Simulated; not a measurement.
## LaHg2 (P6/mmm): the states at the Fermi level

Input

```yaml
crystal:
  lattice:
    - [4.958, 0.0, 0.0]
    - [-2.479, 4.29375395, 0.0]
    - [0.0, 0.0, 3.64]
  atoms:
    - { symbol: La, position: [0.0, 0.0, 0.0] }
    - { symbol: Hg, position: [0.33333333, 0.66666667, 0.5] }
    - { symbol: Hg, position: [0.66666667, 0.33333333, 0.5] }
basis:
  ecutwfc: 420
kpoints:
  mp_grid: { grid: [12, 12, 12] }
hamiltonian:
  xc: lda
scf:
  occupations: { method: gaussian, width: 0.05 }
output:
  forces: true
  eigenvalues: true
  eigenstates:
    nscf_kmesh: { grid: [24, 24, 28] }
    top_band: c6
    de_dk: true
    localisation: true
  stress: true
checkpoint:
  write: ck
  compress: false
  write_wavefunctions: false
  write_every: 100000
```

Command:

```sh
dft run input.yaml --threads 1 --pin off --max-ram 3072MiB --backend cpu --events-out ev --progress --plain --runs-dir out
```

Level of theory: DFT LDA, scalar-relativistic, plane waves, PAW; levels and slopes on a dense k mesh at the converged density. No spin polarisation. k mesh for the levels: 24×24×28. Cell and positions as given, without relaxation (residual pressure −3 GPa).

### 1. The sheets

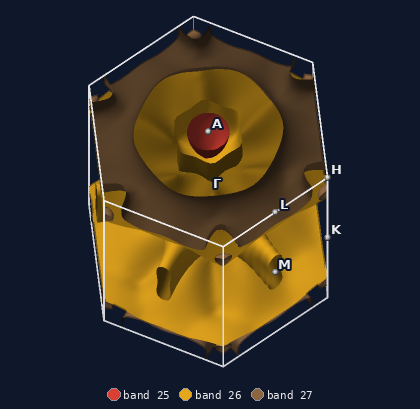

The figure shows the computed Fermi surface of this crystal. Each colour is one band. The brighter face of a sheet looks towards empty states.

Question: What does each sheet look like, and where are the electron and hole pockets?

Answer: Three bands cross the Fermi level; this is a three-dimensional metal.

Band 25: one hole pocket centred at A (0.68 % of the zone).
Band 26: one hole pocket centred at A (3.0 % of the zone) and an open sheet between a filled part that runs through the repeated zones in all directions and an empty one that does so in two.
Band 27: one electron pocket centred at Γ (0.27 % of the zone), an open sheet between a empty part that runs through the repeated zones in all directions and a filled one that does so in two and specks under 0.04 % of the zone, which the mesh doesn't resolve and which may come from the interpolation.
A pocket cut by a face of the zone is counted once with the part on the opposite face.
The shape of the surface of band 26 changes its kind within 0.04 eV of this level, so small parts may appear, vanish, join or separate.

Question: How large are the density of states and the plasma frequency?

Answer: The density of states at the Fermi level is 2.4 states/eV per primitive cell. The intraband plasma frequencies along the cartesian axes x, y and z of the cell as given are 4.0, 4.0 and 5.8 eV.

### 2. Weight on the atoms

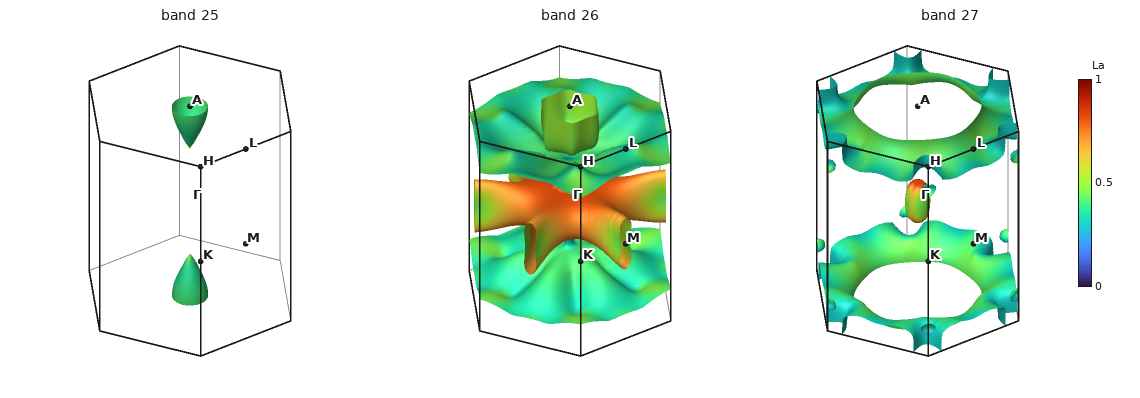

Fermi surface of this crystal, coloured by the weight of the states on La (Voronoi cells).

Question: On which elements do the states at the Fermi level lie?

Answer: Band 25: Hg (62 %) and La (38 %). Band 26: La (55 %) and Hg (45 %). Band 27: Hg (61 %) and La (39 %).

### 3. Cuts and bands

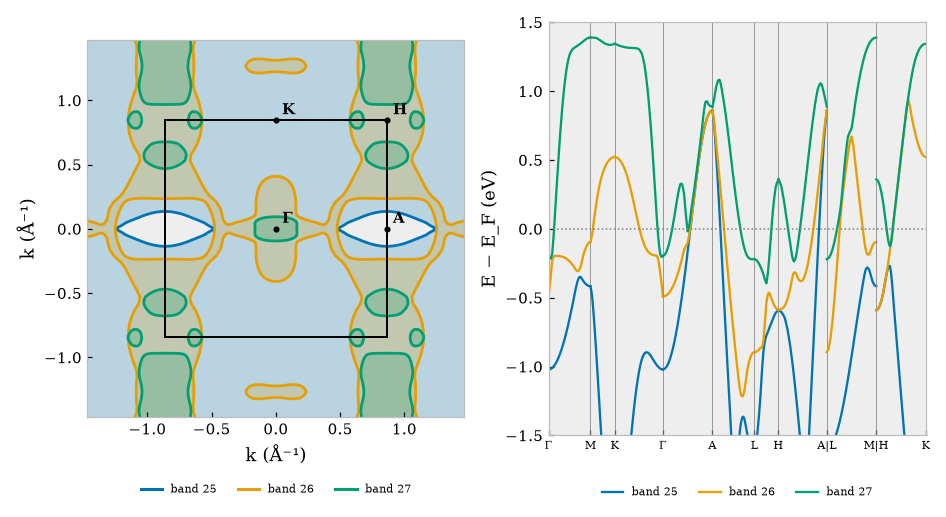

This crystal: cut through the Fermi surface in the plane through Γ, A and K, filled states shaded, and the bands that cross the Fermi level.

Question: Give each band's level at the labelled points, in eV from the Fermi level.

Answer:
```
   band      Γ      A      K      H      M      L
band 25  −1.02  +0.86  below  −0.59  −0.42  below
band 26  −0.49  +0.86  +0.52  −0.59  −0.10  −0.90
band 27  −0.20  +0.89  +1.34  +0.36  +1.39  −0.22
```

Negative values are filled states; "above" and "below" lie outside the plotted window.

Spin-orbit coupling is left out; with La and Hg it can split, shift or remove sheets. Necks and pockets thinner than about two mesh steps aren't resolved, so separate pockets may in truth be joined.

Time for the whole run: 110 s on 1 thread of Arm Neoverse V1 (shared host), peak memory 1.2 GiB.
